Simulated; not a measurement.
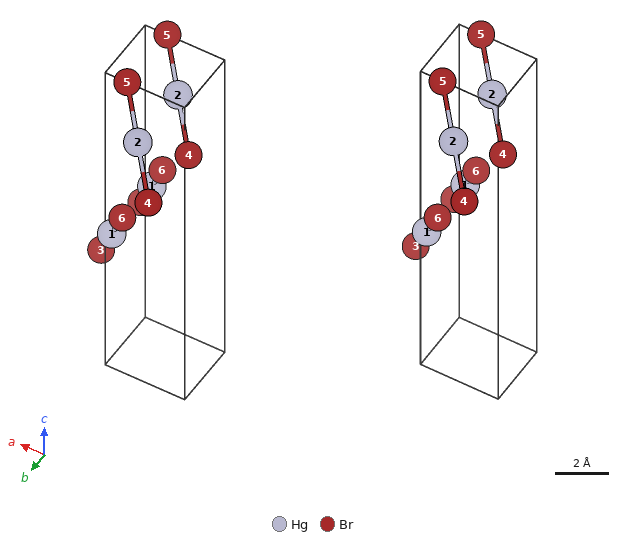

Two geometries of crystalline HgBr2 (built on the HgBr2-type type), drawn at one scale. One is the start of a relaxation, the other its converged end. The picture is a ball-and-stick view of the cell of the calculation, repeated 1 × 2 × 1 with one cell outlined, seen from a free direction.

Computed with an electronic-structure code, DFT PBEsol, scalar-relativistic, plane waves, PAW. (plane-wave cutoff 420 eV; k-point mesh 6 × 6 × 2; occupations gaussian; smearing width 0.05 eV; no spin polarisation; cell and atoms relaxed; force threshold 0.01 eV/Å; at most 60 steps)

> Which of the two is the end point?

The right one is the relaxed one. The largest moves relative to the cell, 0.17 Å, are those of Br3 and Br4. Br4 goes roughly along [−3 3 1]. By element the largest moves are Br 0.17 Å, Hg 0.08 Å. The drawn cell changes as follows: a = b 4.152 → 4.089 Å (−1.5 %), c 12.591 → 12.633 Å (+0.3 %), γ 111.5° → 112.6°; the volume changes by −3.4 %. Some distances before and after: Hg1–Br3 2.467 → 2.487 Å. The space group stays Cmc2_1 (No. 36). After 7 accepted moves (8 points after the start) the energy has fallen by 4.0 meV per atom. Largest force component: 0.12 eV/Å at the start, 0.0038 eV/Å at the end. Pressure: −0.52 GPa at the start and −0.01 GPa at the end. The SCF was repeated once at an unchanged geometry on a basis and grid sized afresh for the cell, which shifted the energy by 0.2 meV per atom at most.

Run time: the PBEsol cell relaxation behind this (6 atoms in its input) took 21 s of wall time on 8 threads of Intel Xeon Platinum 8375C (Ice Lake), with a peak memory of 0.82 GiB. Command: `dft run input.yaml --threads 8 --pin off --max-ram 12288MiB --backend cpu --events-out ev --progress --plain --runs-dir out`. The host was shared, and the program was a development build.
